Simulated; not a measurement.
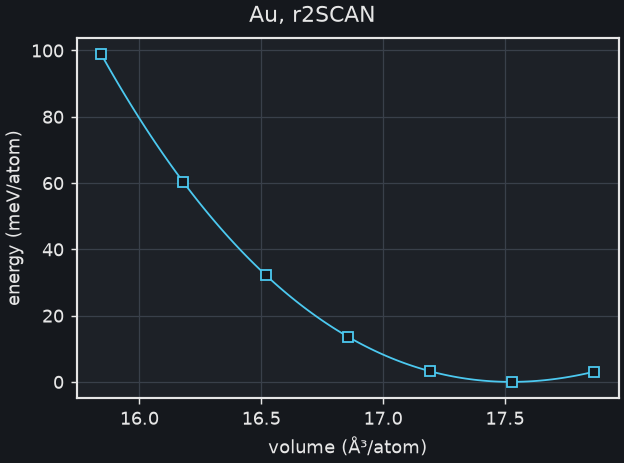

Plotted: energy against volume for Au, space group Fm-3m (No. 225).

The given structure:
```cif
data_structure
_symmetry_space_group_name_H-M 'P 1'
_symmetry_Int_Tables_number 1
_cell_length_a 2.8779
_cell_length_b 2.8779
_cell_length_c 2.8779
_cell_angle_alpha 60.000
_cell_angle_beta 60.000
_cell_angle_gamma 60.000
_cell_volume 16.85
loop_
_atom_site_label
_atom_site_type_symbol
_atom_site_fract_x
_atom_site_fract_y
_atom_site_fract_z
_atom_site_occupancy
Au1 Au 0.00000 0.00000 0.00000 1
```

Method: plane-wave DFT, no spin polarisation; energies at scaled volumes of the given cell, shape and fractions fixed, counted from the fit's minimum, third-order Birch-Murnaghan fit. Level: r2SCAN.

- k mesh: 11×11×11
- occupations: Fermi–Dirac
- smearing width: 0.05 eV
- potentials: built-in PAW
- wave cutoff: 500 eV
- density cutoff: 2000 eV

This calculation gives: equilibrium volume 17.53 Å³/atom and bulk modulus 156 GPa.

Now the level changes from r2SCAN to LDA. The second calculation uses wave cutoff 420.0 eV. What happens?

The equilibrium volume falls from 17.53 to 16.58 Å³/atom (−5.4 %) and the bulk modulus rises from 156 to 194 GPa (+24 %).

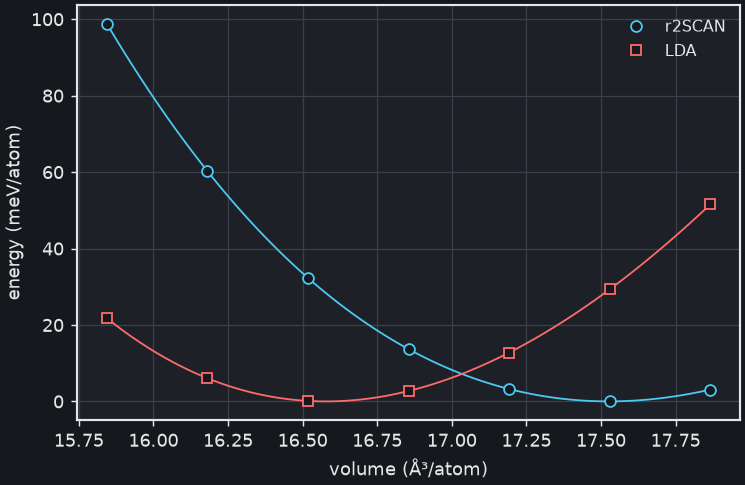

The two results together.

For both, limits of the calculation: spin-orbit coupling left out, heavy elements.

V0 and the bulk modulus come from third-order Birch–Murnaghan fits.

Wall time of the runs: LDA single point (7 runs), 0.56 to 0.76 s each; r2SCAN single point (7 runs), 1.1 to 1.4 s each; LDA equation of state, 4.4 s; r2SCAN equation of state, 8.2 s. They ran on 2 threads of AMD EPYC 7R43 (Zen 3). The times give a sense of scale, and aren't a controlled comparison. The hosts were shared with other jobs. The program was a development build.
